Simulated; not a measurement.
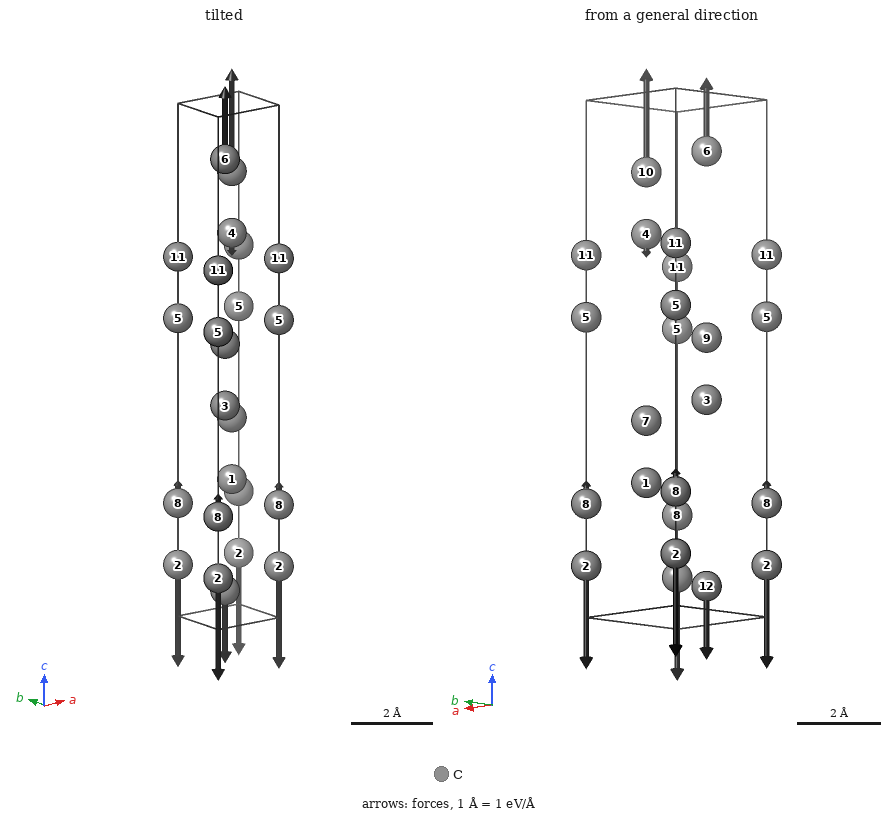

Structure drawing (spheres-only), viewed slightly off an axis and from a general direction. The simulation cell is drawn as a box. The arrows are the computed forces on the atoms.

System: C. Computational set-up: DFT PBE, scalar-relativistic, plane waves, PAW, E_cut = 420 eV, a 10×10×2 grid in reciprocal space, Gaussian smearing of 0.05 eV, no spin polarisation.

Judging by the arrows, is the geometry relaxed?

No. The atoms still feel forces of up to about 2.2 eV/Å, far above a usual threshold of 0.01 to 0.03 eV/Å.

Where does the largest force act?

C2 and C10, about 2.2 eV/Å.

It goes back to a structure as deposited in the Crystallography Open Database. The crystal was then opened or pressed together across a cut. A calculation with the program used it as input.

Time and hardware: the PBE single point behind this (12 atoms in its input) took 0.84 s of wall time on 2 threads of AMD EPYC 9R45 (Zen 5), with a peak memory of 0.42 GiB. The host was shared, so the time is rough. The program was a development build.
